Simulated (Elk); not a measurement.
## A series of single points on Nb

System: Nb (Fm-3m, 1 atom in the cell).
Method: Kohn-Sham DFT of a periodic cell, PBEsol, APW+lo converged, no spin polarisation (Elk 11.2.3 (patched build)).

The 7 runs differ only in the geometry, by an even scaling of the cell at fixed fractional positions. The structure derives from an entry of the Crystallography Open Database.

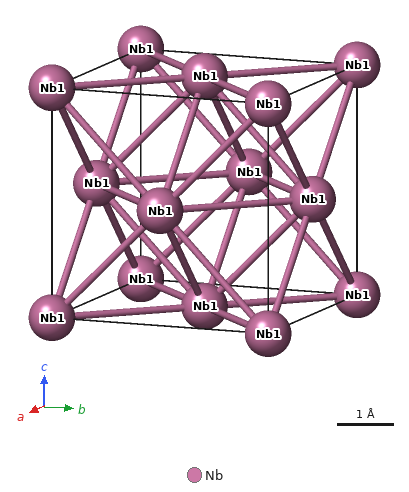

Figure 1. The structure of run 4 (ball-and-stick view of the cell 4 times as large as that of the calculation, set on its symmetry axes, seen slightly off an axis; atoms are numbered from 1 in the order of the input). An atom can appear more than once, as a periodic image.

## Input of run 4
```
tasks
  0

xctype
  22

rgkmax
  10.0

gmaxvr
  20.0

lmaxapw
  10

lmaxo
  8

nrmtscf
  1.5

nxlo
  2

lorbcnd
  .true.

nempty
  8

epspot
  1e-06

epsengy
  1e-05

maxscl
  120

stype
  3

swidth
  0.001837466

tforce
  .true.

sppath
  './'

avec
  0.00000000000 3.99677075358 3.99677075358
  3.99677075358 0.00000000000 3.99677075358
  3.99677075358 3.99677075358 0.00000000000

atoms
  1
  'Nb.in'
  1
  0.0000000000 0.0000000000 0.0000000000   0.000 0.000 0.000

ngridk
  11 11 11
```

Command:
```bash
OMP_NUM_THREADS=2 elk
```

Lattice vectors (Å) and fractional positions of run 4:
```
   0.000000    2.115000    2.115000
   2.115000    0.000000    2.115000
   2.115000    2.115000    0.000000
Nb  0.000000  0.000000  0.000000
```

Run 2 differs from it as follows:
```diff
-  0.00000000000 3.99677075358 3.99677075358
-  3.99677075358 0.00000000000 3.99677075358
-  3.99677075358 3.99677075358 0.00000000000
+  0.00000000000 3.94275371636 3.94275371636
+  3.94275371636 0.00000000000 3.94275371636
+  3.94275371636 3.94275371636 0.00000000000
```

## Results, with one run withheld

```tsv
run	volume per atom (Å³)	free energy per atom, from the lowest run given (meV)
1	17.786	0.00
2	18.165	?
3	18.543	3.59
4	18.922	17.41
5	19.300	38.21
6	19.679	65.28
7	20.057	98.00
```

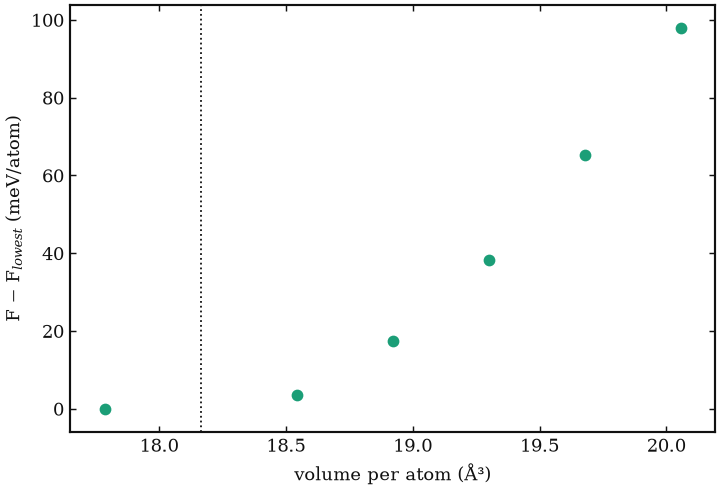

Figure 2. Free energy per atom of the runs given; the dotted line marks run 2.

Fit the runs given and predict run 2.

A cubic polynomial in V^(−2/3) (the Birch–Murnaghan form), fitted to the 6 runs given, misses them by at most 0.02 meV per atom. With x = V^(−2/3) − 0.14033 Å⁻², it reads F = 22.31 − 10346 x + 1.0696e+06 x² − 69144 x³ (meV per atom). At run 2 it gives −2.50 meV per atom, and the run itself gives −2.48. The fit has its minimum at 18.080 Å³ per atom, where V d²F/dV² gives 177 GPa: the bulk modulus at this level, since symmetry fixes the shape and the positions.

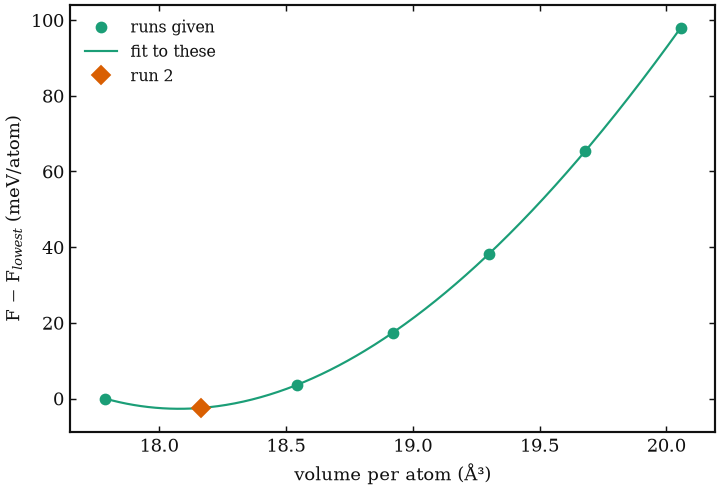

Figure 3. The fit and the withheld run.

## End of the output (run 2)
```
[...]
 Madelung                    :     -4623.2192420069
 xc potential                :     -153.63720793585
 exchange                    :     -114.55562897232
 correlation                 :     -2.4100001609152
 electron entropic           :    -0.41526001775212E-03
 total energy                :     -3818.3734992173



Charges :
 core                        :    28.00000000
 valence                     :    13.00000000
 interstitial                :    1.666800402
 muffin-tins (core leakage)
  species : 1 (Nb)
   atom 1                    :    39.33319960     ( -0.1911374632E-06)
 total in muffin-tins        :    39.33319960
 total calculated charge     :    41.00014899
 total charge                :    41.00000000
 error                       :   0.1489898142E-03

┌──────────────────────────────┐
│ Self-consistent loop stopped │
└──────────────────────────────┘

Wrote STATE.OUT

Warning : forces can be off the total's slope at a low rgkmax or by a GGA

Forces :
 species :    1 (Nb)
  atom :    1
   Hellmann-Feynman          :    -0.00000000    0.00000000   -0.00000000
   IBS                       :     0.00000000   -0.00000000    0.00000000
   total force               :     0.00000000    0.00000000    0.00000000
   total magnitude           :     0.00000000
```

Warnings of the run: forces can be off the total's slope: 2 to 8 per cent in diamond at rgkmax 7 and under, 4e-4 Ha/bohr in iron by PBE: check them with a larger rgkmax.

Timing: 7 timed runs behind this (PBEsol equation of state) took 12 to 13 s of wall time each (median 12 s), on 2 threads of Arm Neoverse V2. The hosts were shared, so the times are rough.
